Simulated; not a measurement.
# Li2PdO2: what the fields show

```cif
data_structure
_symmetry_space_group_name_H-M 'P 1'
_symmetry_Int_Tables_number 1
_cell_length_a 2.9859
_cell_length_b 3.7536
_cell_length_c 9.3881
_cell_angle_alpha 90.000
_cell_angle_beta 90.000
_cell_angle_gamma 90.000
_cell_volume 105.22
loop_
_atom_site_label
_atom_site_type_symbol
_atom_site_fract_x
_atom_site_fract_y
_atom_site_fract_z
_atom_site_occupancy
Pd1 Pd 0.00000 0.00000 0.00000 1
Pd2 Pd 0.50000 0.50000 0.50000 1
Li1 Li 0.00000 0.00000 0.26500 1
Li2 Li 0.50000 0.50000 0.76500 1
Li3 Li 0.50000 0.50000 0.23500 1
Li4 Li 0.00000 0.00000 0.73500 1
O1 O 0.50000 0.00000 0.14300 1
O2 O 0.00000 0.50000 0.64300 1
O3 O 0.50000 0.00000 0.85700 1
O4 O 0.00000 0.50000 0.35700 1
```

Space group Immm; not relaxed (largest force 1.1 eV/Å); computed pressure about 8 GPa in this cell; the program warned that a starting moment wasn't kept.

Computed with an electronic-structure code, DFT, PAW plane waves, PBE, spin-orbit.

In a PAW calculation such maps are meaningful between the atoms, not at the nuclei.

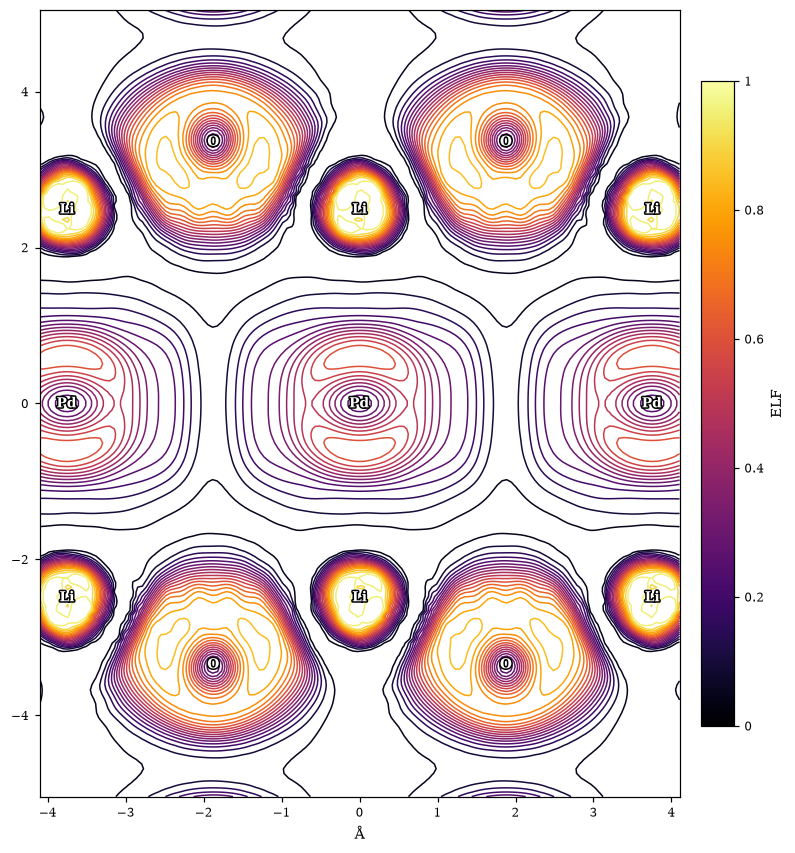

Figure 1. Electron localisation function on the (100) plane of the conventional cell.

Question: What do the fields say about this system?

Answer:
- The plane passes through Pd, Li and O nuclei.
- Li–O (2.07 Å): the ELF peaks at about 0.85 in the valence shell of O, 0.6 Å from its nucleus, and falls to about 0 next to Li; a largely ionic contact.
- The features right at Pd and Li lie inside the PAW spheres, where the map follows smoothed inner orbitals and isn't to be read closely.

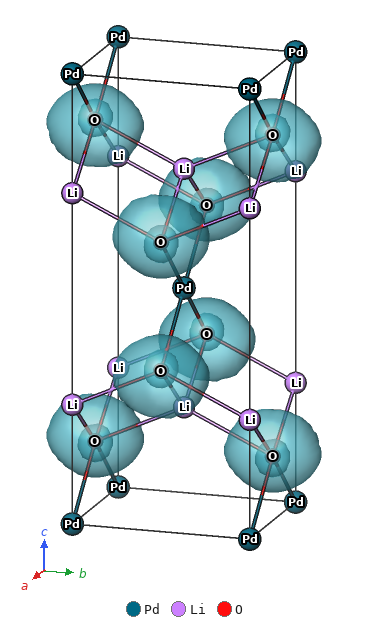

Figure 2. Isosurface of the electron localisation function at 0.7 (cyan), seen slightly off an axis. Core shells are left out. Sticks mark near contacts.

Question: What do the ELF domains correspond to?

Answer: The ELF exceeds this value in four regions wrapped around O (the valence shell of each), counted in one cell of 10 atoms. Regions shared between cells count once. Profiles from the grid: Li–O (1.88 Å): the ELF peaks at about 0.80 in the valence shell of O, 0.6 Å from its nucleus, and falls to about 0 next to Li; an ionic contact with no shared pair. Pd–O (2.01 Å): the ELF peaks at about 0.80 in the valence shell of O, 0.6 Å from its nucleus, and is about 0.15 at the midpoint: no localised pair shows between them.

Question: How much charge does the calculation move between the atoms?

Answer: Electrons move from Pd and Li towards O. Bader charges: Pd +0.73, Li +0.87 and O −1.24 e.

Cost: the run behind this (5 atoms in its input) needed 2 min (wall time) on 2 threads (processor not recorded). The program was a development build.
